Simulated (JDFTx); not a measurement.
**CdO: geometry relaxation (part 3 of 4)**

CdO (P6₃mc, 4 atoms in the cell); Kohn-Sham DFT of a periodic cell, PBE, SG15-PBE-1.2, no spin polarisation (JDFTx 1.7.0 (patched build)); cutoff 1360.57 eV, 2×2×1 k-mesh, fermi-dirac of 0.05 eV. The structure derives from a Materials Project entry. The settings are looser than a standard set-up, so the numbers are not reference values.

Geometry of the input (Å; fractional positions):
```
3.6439  0.0000  0.0000
-1.8219  3.1557  0.0000
0.0000  0.0000  5.7285
Cd 0.3333  0.6667  0.9987
Cd 0.6667  0.3333  0.4987
O  0.3333  0.6667  0.3862
O  0.6667  0.3333  0.8862
```

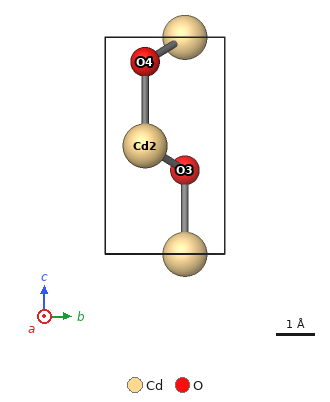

Figure 1. The starting structure (ball-and-stick view of the cell of the calculation, along the a axis; atoms are numbered from 1 in the order of the input).

Log, continued:
```
-------- Electronic minimization -----------
Will mix electronic density at each iteration.
	FillingsUpdate:  mu: +0.385781741  nElectrons: 52.000000
	FillingsUpdate:  mu: +0.412565916  nElectrons: 52.000000
SCF: Cycle:  0   F: -341.884944794996272   dF: -1.108e+00   |Residual|: 1.009e+00   |deigs|: 6.132e-02
	FillingsUpdate:  mu: +0.387884706  nElectrons: 52.000000
SCF: Cycle:  1   F: -342.696356757823366   dF: -8.114e-01   |Residual|: 3.634e-01   |deigs|: 1.965e-02
	FillingsUpdate:  mu: +0.418890954  nElectrons: 52.000000
[... 10 further cycles ...]
SCF: Cycle: 12   F: -342.830892913071580   dF: -6.024e-10   |Residual|: 7.380e-06   |deigs|: 8.130e-06
	FillingsUpdate:  mu: +0.402446659  nElectrons: 52.000000
SCF: Cycle: 13   F: -342.830892913260243   dF: -1.887e-10   |Residual|: 2.858e-06   |deigs|: 7.623e-06
SCF: Converged (|Delta E|<1.000000e-09 for 2 iters).

Setting wave functions to eigenvectors of Hamiltonian
# Lattice vectors:
R =
[      7.29331     -3.64665            0  ]
[ -6.91914e-12      6.31619            0  ]
[            0            0      8.99236  ]
unit cell volume = 414.241

# Strain tensor in Cartesian coordinates:
[    0.0591561 -1.00495e-12            0  ]
[ -1.00482e-12    0.0591561            0  ]
[            0            0    -0.169319  ]

# Stress tensor in Cartesian coordinates [Eh/a0^3]:
[ -2.64113e-05            0            0  ]
[            0 -2.64113e-05            0  ]
[            0            0  7.95423e-05  ]

# Ionic positions in cartesian coordinates:
ion Cd  -0.000000000074606   4.210794419355675   8.572029961960549 1
ion Cd   3.646654937165585   2.105397209674378   4.075850619659511 1
ion O  -0.000000000074606   4.210794419355675   3.881487580389257 1
ion O   3.646654937165585   2.105397209674378   8.377666922690297 1

# Forces in Cartesian coordinates:
force Cd  -0.000000000000000  -0.000000000000000  -0.005953271972709 1
force Cd   0.000000000000000   0.000000000000000  -0.005953271972710 1
force O  -0.000000000000000  -0.000000000000000   0.005967036904332 1
force O   0.000000000000000   0.000000000000000   0.005967036904332 1

# Energy components:
   Eewald =     -232.6790879428048981
       EH =       91.9841770446371498
     Eloc =     -248.2041284840038600
      Enl =      -36.4467475203544709
      Exc =      -34.7914610211101589
       KE =      117.3077741074718006
-------------------------------------
     Etot =     -342.8294738161644091
       TS =        0.0014190970958541
-------------------------------------
        F =     -342.8308929132602429

LatticeMinimize: Iter:   9  F: -342.830892913260243  |grad|_K:  1.284e-02  alpha:  7.968e-01  linmin: -4.476e-01

-------- Electronic minimization -----------
Will mix electronic density at each iteration.
	FillingsUpdate:  mu: +0.402446659  nElectrons: 52.000000
	FillingsUpdate:  mu: +0.385492185  nElectrons: 52.000000
SCF: Cycle:  0   F: -341.916960145633539   dF: -1.266e+00   |Residual|: 1.005e+00   |deigs|: 6.344e-02
	FillingsUpdate:  mu: +0.384208176  nElectrons: 52.000000
SCF: Cycle:  1   F: -342.701603061420371   dF: -7.846e-01   |Residual|: 3.618e-01   |deigs|: 2.600e-02
	FillingsUpdate:  mu: +0.411453448  nElectrons: 52.000000
[... 10 further cycles ...]
SCF: Cycle: 12   F: -342.832625409086120   dF: -5.496e-10   |Residual|: 4.107e-06   |deigs|: 2.183e-06
	FillingsUpdate:  mu: +0.398668317  nElectrons: 52.000000
SCF: Cycle: 13   F: -342.832625409254831   dF: -1.687e-10   |Residual|: 2.779e-06   |deigs|: 1.983e-06
SCF: Converged (|Delta E|<1.000000e-09 for 2 iters).

Setting wave functions to eigenvectors of Hamiltonian
# Lattice vectors:
R =
[      7.43738     -3.71869            0  ]
[ -9.74513e-12      6.44096            0  ]
[            0            0      8.70594  ]
unit cell volume = 417.048

# Strain tensor in Cartesian coordinates:
[    0.0800789 -1.41527e-12            0  ]
[ -1.41522e-12    0.0800789            0  ]
[            0            0    -0.195777  ]

# Stress tensor in Cartesian coordinates [Eh/a0^3]:
[  7.05172e-05            0            0  ]
[            0  7.05172e-05            0  ]
[            0            0  1.49902e-05  ]

# Ionic positions in cartesian coordinates:
ion Cd  -0.000000000077632   4.293975073433394   8.202182830141961 1
ion Cd   3.718691496694464   2.146987536711825   3.849213687180345 1
ion O  -0.000000000077632   4.293975073433394   3.854671102076102 1
ion O   3.718691496694464   2.146987536711825   8.207640245037721 1

# Forces in Cartesian coordinates:
force Cd  -0.000000000000000   0.000000000000000   0.000291275672282 1
force Cd   0.000000000000000  -0.000000000000000   0.000291275672282 1
force O  -0.000000000000000   0.000000000000000  -0.000257442835669 1
force O  -0.000000000000000   0.000000000000000  -0.000257442835669 1

# Energy components:
   Eewald =     -231.4214686685639322
       EH =       93.0939763839286343
     Eloc =     -250.5658355600461960
      Enl =      -36.4803706692150911
      Exc =      -34.7960293732470731
       KE =      117.3381293056473709
-------------------------------------
     Etot =     -342.8315985814962232
       TS =        0.0010268277585897
-------------------------------------
        F =     -342.8326254092548311

LatticeMinimize: Iter:  10  F: -342.832625409254831  |grad|_K:  5.538e-03  alpha:  3.853e-01  linmin:  1.247e-01

-------- Electronic minimization -----------
Will mix electronic density at each iteration.
	FillingsUpdate:  mu: +0.398668317  nElectrons: 52.000000
	FillingsUpdate:  mu: +0.423968634  nElectrons: 52.000000
SCF: Cycle:  0   F: -342.809721036442397   dF: -2.086e-02   |Residual|: 1.886e-01   |deigs|: 1.171e-03
	FillingsUpdate:  mu: +0.410840934  nElectrons: 52.000000
SCF: Cycle:  1   F: -342.826461290208783   dF: -1.674e-02   |Residual|: 7.761e-02   |deigs|: 2.559e-02
	FillingsUpdate:  mu: +0.417522734  nElectrons: 52.000000
[... 9 further cycles ...]
SCF: Cycle: 11   F: -342.832837163603585   dF: -6.787e-10   |Residual|: 2.310e-05   |deigs|: 7.575e-06
	FillingsUpdate:  mu: +0.414850645  nElectrons: 52.000000
SCF: Cycle: 12   F: -342.832837163988643   dF: -3.851e-10   |Residual|: 4.375e-06   |deigs|: 5.074e-06
SCF: Converged (|Delta E|<1.000000e-09 for 2 iters).

Setting wave functions to eigenvectors of Hamiltonian
# Lattice vectors:
R =
[      7.35607     -3.67803            0  ]
[ -8.06191e-12      6.37054            0  ]
[            0            0      8.69309  ]
unit cell volume = 407.377

# Strain tensor in Cartesian coordinates:
[      0.06827 -1.17082e-12            0  ]
[ -1.17077e-12      0.06827            0  ]
[            0            0    -0.196964  ]

# Stress tensor in Cartesian coordinates [Eh/a0^3]:
[  -2.4401e-05            0            0  ]
[            0  -2.4401e-05            0  ]
[            0            0 -4.64313e-05  ]

# Ionic positions in cartesian coordinates:
ion Cd  -0.000000000075873   4.247027393967398   8.195077718190175 1
ion Cd   3.678033613631595   2.123513696979668   3.848531360892613 1
ion O  -0.000000000075873   4.247027393967398   3.843986382295526 1
ion O   3.678033613631595   2.123513696979668   8.190532739593090 1

# Forces in Cartesian coordinates:
force Cd  -0.000000000000000  -0.000000000000000  -0.000256410118349 1
force Cd   0.000000000000000  -0.000000000000000  -0.000256410118349 1
force O  -0.000000000000000  -0.000000000000000   0.000277233799894 1
force O   0.000000000000000  -0.000000000000000   0.000277233799894 1

# Energy components:
   Eewald =     -233.4146273720704698
       EH =       91.8606878715176265
     Eloc =     -247.3837361891557123
      Enl =      -36.4985919902904641
      Exc =      -34.8212768527756111
       KE =      117.4256906034993193
-------------------------------------
     Etot =     -342.8318539292752689
       TS =        0.0009832347133986
-------------------------------------
        F =     -342.8328371639886427

LatticeMinimize: Iter:  11  F: -342.832837163988643  |grad|_K:  3.134e-03  alpha:  1.000e+00  linmin:  5.754e-01

-------- Electronic minimization -----------
Will mix electronic density at each iteration.
	FillingsUpdate:  mu: +0.414850645  nElectrons: 52.000000
	FillingsUpdate:  mu: +0.406308990  nElectrons: 52.000000
SCF: Cycle:  0   F: -342.829345396480278   dF: -3.619e-03   |Residual|: 7.193e-02   |deigs|: 2.103e-04
	FillingsUpdate:  mu: +0.409796060  nElectrons: 52.000000
SCF: Cycle:  1   F: -342.832219280712025   dF: -2.874e-03   |Residual|: 2.480e-02   |deigs|: 8.235e-03
	FillingsUpdate:  mu: +0.408137125  nElectrons: 52.000000
[... 8 further cycles ...]
SCF: Cycle: 10   F: -342.832896886882679   dF: -3.860e-10   |Residual|: 7.161e-06   |deigs|: 4.103e-06
	FillingsUpdate:  mu: +0.409266862  nElectrons: 52.000000
SCF: Cycle: 11   F: -342.832896886930143   dF: -4.746e-11   |Residual|: 7.066e-06   |deigs|: 2.465e-06
SCF: Converged (|Delta E|<1.000000e-09 for 2 iters).

Setting wave functions to eigenvectors of Hamiltonian
# Lattice vectors:
R =
[      7.37249     -3.68625            0  ]
[ -8.39136e-12      6.38477            0  ]
[            0            0      8.72273  ]
unit cell volume = 410.593

# Strain tensor in Cartesian coordinates:
[    0.0706554 -1.21868e-12            0  ]
[ -1.21862e-12    0.0706554            0  ]
[            0            0    -0.194226  ]

# Stress tensor in Cartesian coordinates [Eh/a0^3]:
[  2.99453e-06            0            0  ]
[            0  2.99453e-06            0  ]
[            0            0 -1.16565e-05  ]

# Ionic positions in cartesian coordinates:
ion Cd  -0.000000000076222   4.256510933902200   8.218566318474563 1
ion Cd   3.686246600132263   2.128255466946905   3.857201287916586 1
ion O  -0.000000000076222   4.256510933902200   3.861542543207984 1
ion O   3.686246600132263   2.128255466946905   8.222907573765964 1

# Forces in Cartesian coordinates:
force Cd   0.000000000000000  -0.000000000000000   0.000206429062831 1
force Cd  -0.000000000000000  -0.000000000000000   0.000206429062831 1
force O   0.000000000000000   0.000000000000000  -0.000189785729407 1
force O  -0.000000000000000  -0.000000000000000  -0.000189785729407 1

# Energy components:
   Eewald =     -232.8244815642456729
       EH =       92.1887640198009422
     Eloc =     -248.2850888388373107
      Enl =      -36.4885627047010814
      Exc =      -34.8111786172496451
       KE =      117.3886915491390113
-------------------------------------
     Etot =     -342.8318561560937496
       TS =        0.0010407308364184
-------------------------------------
        F =     -342.8328968869301434

LatticeMinimize: Iter:  12  F: -342.832896886930143  |grad|_K:  7.760e-04  alpha:  1.000e+00  linmin: -1.429e-01

-------- Electronic minimization -----------
Will mix electronic density at each iteration.
	FillingsUpdate:  mu: +0.409266862  nElectrons: 52.000000
	FillingsUpdate:  mu: +0.407070061  nElectrons: 52.000000
SCF: Cycle:  0   F: -342.831799209212477   dF: -1.767e-03   |Residual|: 3.724e-02   |deigs|: 8.916e-05
	FillingsUpdate:  mu: +0.408140155  nElectrons: 52.000000
SCF: Cycle:  1   F: -342.832717480218264   dF: -9.183e-04   |Residual|: 1.321e-02   |deigs|: 2.049e-03
	FillingsUpdate:  mu: +0.407427225  nElectrons: 52.000000
[... 7 further cycles ...]
SCF: Cycle:  9   F: -342.832901407779161   dF: -3.149e-10   |Residual|: 6.849e-06   |deigs|: 3.737e-06
	FillingsUpdate:  mu: +0.407855406  nElectrons: 52.000000
SCF: Cycle: 10   F: -342.832901407838449   dF: -5.929e-11   |Residual|: 3.172e-06   |deigs|: 1.832e-06
SCF: Converged (|Delta E|<1.000000e-09 for 2 iters).

Setting wave functions to eigenvectors of Hamiltonian
# Lattice vectors:
R =
[      7.37203     -3.68602            0  ]
[ -8.38208e-12      6.38437            0  ]
[            0            0      8.74071  ]
unit cell volume = 411.388

# Strain tensor in Cartesian coordinates:
[    0.0705886 -1.21729e-12            0  ]
[ -1.21727e-12    0.0705886            0  ]
[            0            0    -0.192565  ]

# Stress tensor in Cartesian coordinates [Eh/a0^3]:
[  7.19293e-06            0            0  ]
[            0  7.19293e-06            0  ]
[            0            0  2.37872e-06  ]

# Ionic positions in cartesian coordinates:
ion Cd  -0.000000000076212   4.256245287287198   8.238828362419916 1
ion Cd   3.686016543415261   2.128122643639408   3.868473185341175 1
ion O  -0.000000000076212   4.256245287287198   3.866181407095929 1
ion O   3.686016543415261   2.128122643639408   8.236536584174672 1

# Forces in Cartesian coordinates:
force Cd   0.000000000000000   0.000000000000000  -0.000112666198082 1
force Cd  -0.000000000000000  -0.000000000000000  -0.000112666198082 1
force O  -0.000000000000000   0.000000000000000   0.000144641672114 1
force O   0.000000000000000  -0.000000000000000   0.000144641672114 1

# Energy components:
   Eewald =     -232.7119154933476466
       EH =       92.2346253127173270
     Eloc =     -248.4387055408905667
      Enl =      -36.4844534884378646
      Exc =      -34.8080723037934590
       KE =      117.3766928646043084
-------------------------------------
     Etot =     -342.8318286491478375
       TS =        0.0010727586906276
-------------------------------------
        F =     -342.8329014078384489

LatticeMinimize: Iter:  13  F: -342.832901407838449  |grad|_K:  6.191e-04  alpha:  1.000e+00  linmin:  1.122e-01

-------- Electronic minimization -----------
Will mix electronic density at each iteration.
	FillingsUpdate:  mu: +0.407855406  nElectrons: 52.000000
	FillingsUpdate:  mu: +0.410056103  nElectrons: 52.000000
SCF: Cycle:  0   F: -342.832577645738354   dF: -3.190e-04   |Residual|: 2.092e-02   |deigs|: 1.919e-05
	FillingsUpdate:  mu: +0.409044989  nElectrons: 52.000000
SCF: Cycle:  1   F: -342.832834929422290   dF: -2.573e-04   |Residual|: 7.709e-03   |deigs|: 2.173e-03
	FillingsUpdate:  mu: +0.409672364  nElectrons: 52.000000
[... 6 further cycles ...]
SCF: Cycle:  8   F: -342.832903694553579   dF: -6.740e-10   |Residual|: 1.245e-05   |deigs|: 5.848e-06
	FillingsUpdate:  mu: +0.409291717  nElectrons: 52.000000
SCF: Cycle:  9   F: -342.832903694750826   dF: -1.972e-10   |Residual|: 4.314e-06   |deigs|: 1.960e-06
SCF: Converged (|Delta E|<1.000000e-09 for 2 iters).

Setting wave functions to eigenvectors of Hamiltonian
# Lattice vectors:
R =
[      7.36636     -3.68318            0  ]
[ -8.26757e-12      6.37945            0  ]
[            0            0      8.73624  ]
unit cell volume = 410.545

# Strain tensor in Cartesian coordinates:
[    0.0697645  -1.2007e-12            0  ]
[ -1.20064e-12    0.0697645            0  ]
[            0            0    -0.192978  ]

# Stress tensor in Cartesian coordinates [Eh/a0^3]:
[ -5.72288e-07            0            0  ]
[            0 -5.72288e-07            0  ]
[            0            0 -4.60342e-06  ]

# Ionic positions in cartesian coordinates:
ion Cd  -0.000000000076091   4.252969230290387   8.233149106680688 1
ion Cd   3.683179394832010   2.126484615141059   3.865028695786971 1
ion O  -0.000000000076091   4.252969230290387   3.865670807455857 1
ion O   3.683179394832010   2.126484615141059   8.233791218349575 1

# Forces in Cartesian coordinates:
force Cd  -0.000000000000000  -0.000000000000000   0.000023003165827 1
force Cd   0.000000000000000   0.000000000000000   0.000023003165827 1
force O   0.000000000000000   0.000000000000000  -0.000000126663144 1
force O  -0.000000000000000  -0.000000000000000  -0.000000126663144 1

# Energy components:
   Eewald =     -232.8756542636702420
       EH =       92.1382065163978865
     Eloc =     -248.1826760916869148
      Enl =      -36.4865632500227690
      Exc =      -34.8104955725763858
       KE =      117.3853425614925499
-------------------------------------
     Etot =     -342.8318401000658469
       TS =        0.0010635946849735
-------------------------------------
        F =     -342.8329036947508257

LatticeMinimize: Iter:  14  F: -342.832903694750826  |grad|_K:  2.525e-04  alpha:  1.000e+00  linmin:  2.294e-01

-------- Electronic minimization -----------
Will mix electronic density at each iteration.
	FillingsUpdate:  mu: +0.409291717  nElectrons: 52.000000
	FillingsUpdate:  mu: +0.408727053  nElectrons: 52.000000
SCF: Cycle:  0   F: -342.832893098334523   dF: -2.220e-05   |Residual|: 4.422e-03   |deigs|: 8.688e-07
	FillingsUpdate:  mu: +0.408999084  nElectrons: 52.000000
SCF: Cycle:  1   F: -342.832900735462943   dF: -7.637e-06   |Residual|: 1.756e-03   |deigs|: 5.322e-04
	FillingsUpdate:  mu: +0.408854639  nElectrons: 52.000000
[... 4 further cycles ...]
SCF: Cycle:  6   F: -342.832904208288198   dF: -7.352e-10   |Residual|: 1.335e-05   |deigs|: 4.560e-06
	FillingsUpdate:  mu: +0.408926676  nElectrons: 52.000000
SCF: Cycle:  7   F: -342.832904208495620   dF: -2.074e-10   |Residual|: 4.167e-06   |deigs|: 2.889e-06
SCF: Converged (|Delta E|<1.000000e-09 for 2 iters).

Setting wave functions to eigenvectors of Hamiltonian
# Lattice vectors:
R =
[      7.36667     -3.68333            0  ]
[ -8.27374e-12      6.37972            0  ]
[            0            0      8.73994  ]
unit cell volume = 410.753

# Strain tensor in Cartesian coordinates:
[    0.0698091 -1.20147e-12            0  ]
[ -1.20154e-12    0.0698091            0  ]
[            0            0    -0.192637  ]

# Stress tensor in Cartesian coordinates [Eh/a0^3]:
[  7.12393e-07            0            0  ]
[            0  7.12393e-07            0  ]
[            0            0 -1.58892e-06  ]
```

Cost: the PBE cell relaxation behind this (4 atoms in its input) took 6.4 min of wall time on one thread of Arm Neoverse V2. Launch command: `jdftx -c 1 -i CdO.in -o CdO.out`. The host was shared, so the time is rough.
